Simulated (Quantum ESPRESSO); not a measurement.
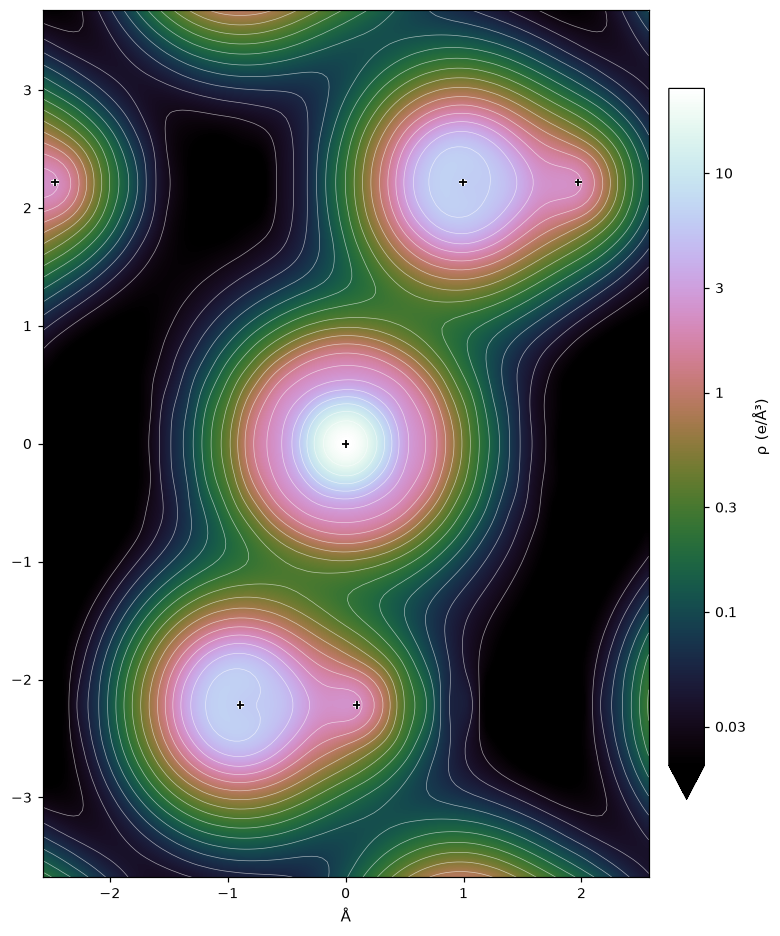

The valence charge density (pseudo) on a plane through atoms (crosses mark nuclei in the plane).

Level of theory: Kohn-Sham DFT of a periodic cell, PBE, SSSP 1.3 efficiency PBE (Quantum ESPRESSO).

Candidates:
A. CoSi, a = 2.78 Å, b = 3.93 Å, c = 3.93 Å, α = 90.00°, β = 90.00°, γ = 90.00°. Space group P-1; a cell that goes back to a database of computed crystals (as listed there, or changed since), not necessarily the ambient phase; not relaxed (largest force 0.5 eV/Å); spin-polarised.
B. TePb, a = 4.00 Å, b = 4.00 Å, c = 4.00 Å, α = 90.00°, β = 90.00°, γ = 90.00°. Space group Pm-3m; a cell that goes back to a database of computed crystals (as listed there, or changed since), not necessarily the ambient phase.
C. CdH₂O₂, a = 3.84 Å, b = 3.84 Å, c = 4.44 Å, α = 90.00°, β = 90.00°, γ = 120.00°. Space group P3m1; a cell that goes back to a database of computed crystals (as listed there, or changed since), not necessarily the ambient phase; not relaxed (largest force 0.3 eV/Å).

Question: Which system is this?

Answer: Candidate C: CdH₂O₂ on the (110) plane of the conventional cell, which holds Cd, O and H. O–H (0.98 Å): ρ is about 3.8 e/Å³ halfway. Cd–O (2.39 Å): ρ at the midpoint is about 0.32 e/Å³.

Run times: 3 timed runs behind this (PBE single point; inputs of 2 to 5 atoms) took 46 s to 6.6 min of wall time each, on one thread of various Intel Xeon processors. The hosts were shared with other jobs. The version of Quantum ESPRESSO was 7.5.
